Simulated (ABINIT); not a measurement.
**Positron calculation of Bi2Pd (part 1 of 2)**

- system: Bi2Pd (I4/mmm, 3 atoms in the cell)
- method: Kohn-Sham DFT of a periodic cell, PBEsol, JTH PAW PBE v2.0, no spin polarisation (ABINIT 10.8.3)

The structure derives from an entry of the Crystallography Open Database.

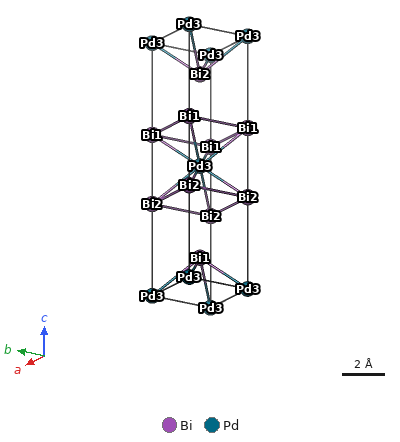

The structure (ball-and-stick view of the cell 2 times as large as that of the calculation, set on its symmetry axes, seen at an oblique angle; atoms are numbered from 1 in the order of the input). An atom can appear more than once, as a periodic image.

Summary

```tsv
quantity	value
outcome	converged
space group (tolerance 0.01 Å)	I4/mmm (139)
electrons treated	48
free energy	−7434.2716 eV
positron lifetime (one of the program's estimates)	177.7 ps
Fermi energy	9.354 eV
gap on the k-point mesh	none (metallic)
pressure	−2.14 GPa
largest force (length of the vector)	0.179 eV/Å
hardware	1 thread of AMD EPYC (Zen 5), 32 GiB of memory available, shared host
wall time	6.7 min
peak memory	0.38 GiB
```

Remarks

Points of doubt noted for this run: cutoff too low for stress; PAW basis incomplete for positron. Spin–orbit coupling is left out, which matters for Bi.

Input
```
ndtset 2

pp_dirpath "./"
pseudos "Bi.GGA_PBE-JTH.xml, Pd.GGA_PBE-JTH.xml"

acell 3*1.0 Angstrom
rprim
    -1.6810000000     1.6810000000     6.4915000000
     1.6810000000    -1.6810000000     6.4915000000
     1.6810000000     1.6810000000    -6.4915000000
ntypat 2
znucl 83 46
natom 3
typat 1 1 2
xred
   0.6370000000   0.6370000000            0.0
   0.3630000000   0.3630000000            0.0
            0.0            0.0            0.0

ecut 19.0
pawecutdg 38.0

ixc -116133

nstep 80

iomode 3
prteig 0
prtebands 0
prtwf 0

kptopt1 1
ngkpt1 8 8 8
nshiftk1 1
shiftk1 0.0 0.0 0.0
nband1 29
occopt1 7
tsmear1 0.136 eV
tolvrs1 1.0e-10
prtden1 1

positron2 1
ixcpositron2 1
getden2 1
kptopt2 0
nkpt2 1
kpt2 0.0 0.0 0.0
nband2 1
occopt2 2
occ2 1.0
posocc2 1.0
toldfe2 1.0e-7
nline2 10
nnsclo2 2
optforces2 0
optstress2 0
prtden2 0
```

Command:
```bash
abinit run.abi > log 2>&1
```

What the program printed
```
.Version 10.8.3 of ABINIT
 DATASET    1 : space group I4/m m m (#139); Bravais tI (body-center tetrag.)
================================================================================
 Values of the parameters that define the memory need for DATASET  1.
     intxc =       0    ionmov =       0      iscf =      17    lmnmax =      18
     lnmax =       6     mgfft =      54  mpssoang =       3    mqgrid =    3001
     natom =       3  nloc_mem =       2    nspden =       1   nspinor =       1
    nsppol =       1      nsym =      16    n1xccc =       1    ntypat =       2
    occopt =       7   xclevel =       2
       mpw =        1977          nfft =      157464          nkpt =          59
 PAW method is used; the additional fine FFT grid is defined by:
   mgfftf=        75    nfftf =    421875
================================================================================
================================================================================

 DATASET    2 : space group I4/m m m (#139); Bravais tI (body-center tetrag.)
================================================================================
 Values of the parameters that define the memory need for DATASET  2.
     intxc =       0    ionmov =       0      iscf =      17    lmnmax =      18
     lnmax =       6     mgfft =      54  mpssoang =       3    mqgrid =    3001
     natom =       3  nloc_mem =       2    nspden =       1   nspinor =       1
    nsppol =       1      nsym =      16    n1xccc =       1    ntypat =       2
    occopt =       2   xclevel =       2
       mpw =         983          nfft =      157464          nkpt =           1
 PAW method is used; the additional fine FFT grid is defined by:
   mgfftf=        75    nfftf =    421875
================================================================================
================================================================================

--------------------------------------------------------------------------------
------------- Echo of variables that govern the present computation ------------
--------------------------------------------------------------------------------
 -outvars: echo values of preprocessed input variables --------
            acell      1.8897261259E+00  1.8897261259E+00  1.8897261259E+00 Bohr
              amu      2.08980370E+02  1.06420000E+02
             ecut      1.90000000E+01 Hartree
           getden1          0
           getden2          1
                       outvar_i_n : Printing only first  50 k-points.
              ixc     -116133
           jdtset        1    2
                       outvar_i_n : Printing only first  50 k-points.
           kptopt1          1
           kptopt2          0
         kptrlatt        8    0    0      0    8    0      0    0    8
          kptrlen1     5.08260739E+01
          kptrlen2     3.00000000E+01
            natom           3
            nband1         29
            nband2          1
           ndtset           2
            ngfft          54      54      54
          ngfftdg          75      75      75
             nkpt1         59
             nkpt2          1
            nline1          4
            nline2         10
           nnsclo1          0
           nnsclo2          2
            nstep          80
             nsym          16
           ntypat           2
                       prtocc : prtvol=0, do not print more k-points.
           occopt1          7
           occopt2          2
        optforces1          2
        optforces2          0
        optstress1          1
        optstress2          0
        pawecutdg      3.80000000E+01 Hartree
         positron1          0
         positron2          1
           prtden1          1
           prtden2          0
        prtebands           0
           prteig           0
            prtwf           0
            rprim     -1.6810000000E+00  1.6810000000E+00  6.4915000000E+00
                       1.6810000000E+00 -1.6810000000E+00  6.4915000000E+00
                       1.6810000000E+00  1.6810000000E+00 -6.4915000000E+00
           shiftk1     0.00000000E+00  0.00000000E+00  0.00000000E+00
           shiftk2     5.00000000E-01  5.00000000E-01  5.00000000E-01
          spgroup         139
           toldfe1     0.00000000E+00 Hartree
           toldfe2     1.00000000E-07 Hartree
           tolvrs1     1.00000000E-10
           tolvrs2     0.00000000E+00
           tsmear1     4.99790782E-03 Hartree
           tsmear2     1.00000000E-02 Hartree
            typat      1  1  2
           useylm           1
                       outvars : Printing only first  50 k-points.
           xangst      2.9032894343E-16 -2.7551720369E-16  8.2701710000E+00
                       1.4292760565E-16 -1.3448700671E-16  4.7128290000E+00
                       0.0000000000E+00  0.0000000000E+00  0.0000000000E+00
            xcart      5.4864218950E-16 -5.2065205795E-16  1.5628358204E+01
                       2.7009403052E-16 -2.5414361018E-16  8.9059560882E+00
                       0.0000000000E+00  0.0000000000E+00  0.0000000000E+00
             xred      6.3700000000E-01  6.3700000000E-01  4.4056334740E-18
                       3.6300000000E-01  3.6300000000E-01  2.5105886202E-18
                       0.0000000000E+00  0.0000000000E+00  0.0000000000E+00
            znucl       83.00000   46.00000

================================================================================

 chkinp: Checking input parameters for consistency, jdtset=   1.

 chkinp: Checking input parameters for consistency, jdtset=   2.

================================================================================
== DATASET  1 ==================================================================

--- !DatasetInfo
iteration_state: {dtset: 1, }
dimensions: {natom: 3, nkpt: 59, mband: 29, nsppol: 1, nspinor: 1, nspden: 1, mpw: 1977, }
cutoff_energies: {ecut:  19.0, pawecutdg:  38.0, }
electrons: {nelect:   4.80000000E+01, charge:   0.00000000E+00, occopt:   7.00000000E+00, tsmear:   4.99790782E-03, }
meta: {optdriver: 0, ionmov: 0, optcell: 0, iscf: 17, paral_kgb: 0, }
...

 Real(R)+Recip(G) space primitive vectors, cartesian coordinates (Bohr,Bohr^-1):
 R(1)= -3.1766296  3.1766296 12.2671571  G(1)=  0.0000000  0.1573995  0.0407592
 R(2)=  3.1766296 -3.1766296 12.2671571  G(2)=  0.1573995  0.0000000  0.0407592
 R(3)=  3.1766296  3.1766296-12.2671571  G(3)=  0.1573995  0.1573995  0.0000000
 Unit cell volume ucvol=  4.9515034E+02 bohr^3
 Angles (23,13,12)=  1.51853619E+02  1.51853619E+02  4.02271064E+01 degrees

 Coarse grid specifications (used for wave-functions):

 getcut: wavevector=  0.0000  0.0000  0.0000  ngfft=  54  54  54
         ecut(hartree)=     19.000   => boxcut(ratio)=   2.10710

 Fine grid specifications (used for densities):

 getcut: wavevector=  0.0000  0.0000  0.0000  ngfft=  75  75  75
         ecut(hartree)=     38.000   => boxcut(ratio)=   2.04229

--- Pseudopotential description ------------------------------------------------
- pspini: atom type   1  psp file is ./Bi.GGA_PBE-JTH.xml
 Pseudopotential format is: paw10
 basis_size (lnmax)=  6 (lmn_size= 18), orbitals=   0   0   1   1   2   2
 Spheres core radius: rc_sph= 2.41230754
 Shapefunction is BESSEL type: shapef(r,l)=aa(1,l)*jl(q(1,l)*r)+aa(2,l)*jl(q(2,l)*r)
 Radius for shape functions =  2.20555141
 Compensation charge density is not taken into account in XC energy/potential

- pspini: atom type   2  psp file is ./Pd.GGA_PBE-JTH.xml
 Pseudopotential format is: paw10
 basis_size (lnmax)=  6 (lmn_size= 18), orbitals=   0   0   1   1   2   2
 Spheres core radius: rc_sph= 2.51164926
 Shapefunction is SIN type: shapef(r)=[sin(pi*r/rshp)/(pi*r/rshp)]**2
 Radius for shape functions =  2.51164926
 Compensation charge density is not taken into account in XC energy/potential

   4.87031281E+03                                ecore*ucvol(ha*bohr**3)
--------------------------------------------------------------------------------

================================================================================

--- !BeginCycle
iteration_state: {dtset: 1, }
solver: {iscf: 17, nstep: 80, nline: 4, wfoptalg: 10, }
tolerances: {tolvrs: 1.00E-10, }
...

     iter   Etot(hartree)      deltaE(h)  residm     nres2
 ETOT  1  -259.30212616182    -2.593E+02 5.937E+01 7.058E+02
 ETOT  2  -274.56281511496    -1.526E+01 6.063E-01 5.329E+02
 ETOT  3  -273.25611438347     1.307E+00 2.148E+00 1.819E+02
 ETOT  4  -273.24995194969     6.162E-03 7.924E-02 3.662E+01
 ETOT  5  -273.23655487291     1.340E-02 6.221E-02 2.547E+01
 ETOT  6  -273.24819236882    -1.164E-02 1.986E-02 3.110E+01
 ETOT  7  -273.24949299884    -1.301E-03 5.790E-03 3.539E+01
 ETOT  8  -273.24416529297     5.328E-03 3.463E-03 3.268E+01
 ETOT  9  -273.21443702858     2.973E-02 4.215E-03 1.261E+01
 ETOT 10  -273.20327065258     1.117E-02 7.294E-03 1.450E+00
 ETOT 11  -273.20712320732    -3.853E-03 2.418E-03 2.944E+00
 ETOT 12  -273.20536684969     1.756E-03 1.977E-03 9.750E-01
 ETOT 13  -273.20451789655     8.490E-04 6.386E-04 3.137E-01
 ETOT 14  -273.20478765645    -2.698E-04 1.340E-03 4.787E-01
 ETOT 15  -273.20450745974     2.802E-04 7.492E-04 2.676E-01
 ETOT 16  -273.20458727876    -7.982E-05 6.770E-04 3.522E-01
 ETOT 17  -273.20461140940    -2.413E-05 5.265E-04 4.148E-01
 ETOT 18  -273.20465184603    -4.044E-05 6.106E-04 4.854E-01
 ETOT 19  -273.20441405737     2.378E-04 3.007E-04 3.217E-02
 ETOT 20  -273.20443605544    -2.200E-05 1.361E-04 1.810E-03
 ETOT 21  -273.20444036364    -4.308E-06 1.378E-04 2.802E-04
 ETOT 22  -273.20444091882    -5.552E-07 1.094E-04 1.967E-04
 ETOT 23  -273.20444087823     4.058E-08 6.693E-05 3.033E-05
 ETOT 24  -273.20444088105    -2.819E-09 8.185E-05 4.718E-06
 ETOT 25  -273.20444088102     3.058E-11 3.219E-05 1.168E-07
 ETOT 26  -273.20444088233    -1.313E-09 8.171E-05 2.999E-07
 ETOT 27  -273.20444088260    -2.661E-10 2.024E-05 1.583E-07
 ETOT 28  -273.20444088273    -1.266E-10 6.063E-05 7.941E-08
 ETOT 29  -273.20444088266     6.565E-11 1.618E-05 1.645E-09
 ETOT 30  -273.20444088268    -2.251E-11 4.465E-05 8.809E-10
 ETOT 31  -273.20444088269    -2.672E-12 1.265E-05 1.040E-10
 ETOT 32  -273.20444088269    -4.206E-12 3.226E-05 8.140E-12

 At SCF step   32       nres2   =  8.14E-12 < tolvrs=  1.00E-10 =>converged.

 Cartesian components of stress tensor (hartree/bohr^3)
  sigma(1 1)=  7.33168265E-05  sigma(3 2)=  0.00000000E+00
  sigma(2 2)=  7.33168265E-05  sigma(3 1)=  0.00000000E+00
  sigma(3 3)=  7.19268331E-05  sigma(2 1)=  0.00000000E+00

--- !ResultsGS
iteration_state: {dtset: 1, }
comment   : Summary of ground state results
lattice_vectors:
- [ -3.1766296,   3.1766296,  12.2671571, ]
- [  3.1766296,  -3.1766296,  12.2671571, ]
- [  3.1766296,   3.1766296, -12.2671571, ]
lattice_lengths: [  13.06389,   13.06389,   13.06389, ]
lattice_angles: [151.854, 151.854,  40.227, ] # degrees, (23, 13, 12)
lattice_volume:   4.9515034E+02
convergence: {deltae: -4.206E-12, res2:  8.140E-12, residm:  3.226E-05, diffor: null, }
etotal    :  -2.73204441E+02
entropy   :   0.00000000E+00
fermie    :   3.43748777E-01
cartesian_stress_tensor: # hartree/bohr^3
- [  7.33168265E-05,   0.00000000E+00,   0.00000000E+00, ]
- [  0.00000000E+00,   7.33168265E-05,   0.00000000E+00, ]
- [  0.00000000E+00,   0.00000000E+00,   7.19268331E-05, ]
pressure_GPa:  -2.1434E+00
xred      :
- [  6.3700E-01,   6.3700E-01,   4.4056E-18, Bi]
- [  3.6300E-01,   3.6300E-01,   2.5106E-18, Bi]
- [  0.0000E+00,   0.0000E+00,   0.0000E+00, Pd]
cartesian_forces: # hartree/bohr
- [ -1.14196656E-18,   5.92756915E-19,  -3.47755826E-03, ]
- [  1.87008564E-18,   1.35362165E-19,   3.47755826E-03, ]
- [ -7.28119080E-19,  -7.28119080E-19,  -0.00000000E+00, ]
force_length_stats: {min:   1.02971588E-18, max:   3.47755826E-03, mean:   2.31837218E-03, }
...

 Integrated electronic density in atomic spheres:
 ------------------------------------------------
 Atom  Sphere_radius  Integrated_density
    1        2.41231         12.15881835
    2        2.41231         12.15881835
    3        2.51165         16.86931950

================================================================================

 ----iterations are completed or convergence reached----

 Mean square residual over all n,k,spin=   29.959E-09; max=  32.260E-06
 reduced coordinates (array xred) for    3 atoms
       0.637000000000      0.637000000000      0.000000000000
       0.363000000000      0.363000000000      0.000000000000
       0.000000000000      0.000000000000      0.000000000000
 rms dE/dt=  3.4832E-02; max dE/dt=  4.2660E-02; dE/dt below (all hartree)
    1       0.042659753709      0.042659753709     -0.042659753709
    2      -0.042659753709     -0.042659753709      0.042659753709
    3       0.000000000000      0.000000000000      0.000000000000

 cartesian coordinates (angstrom) at end:
    1      0.00000000000000    -0.00000000000000     8.27017100000000
    2      0.00000000000000    -0.00000000000000     4.71282900000000
    3      0.00000000000000     0.00000000000000     0.00000000000000
```
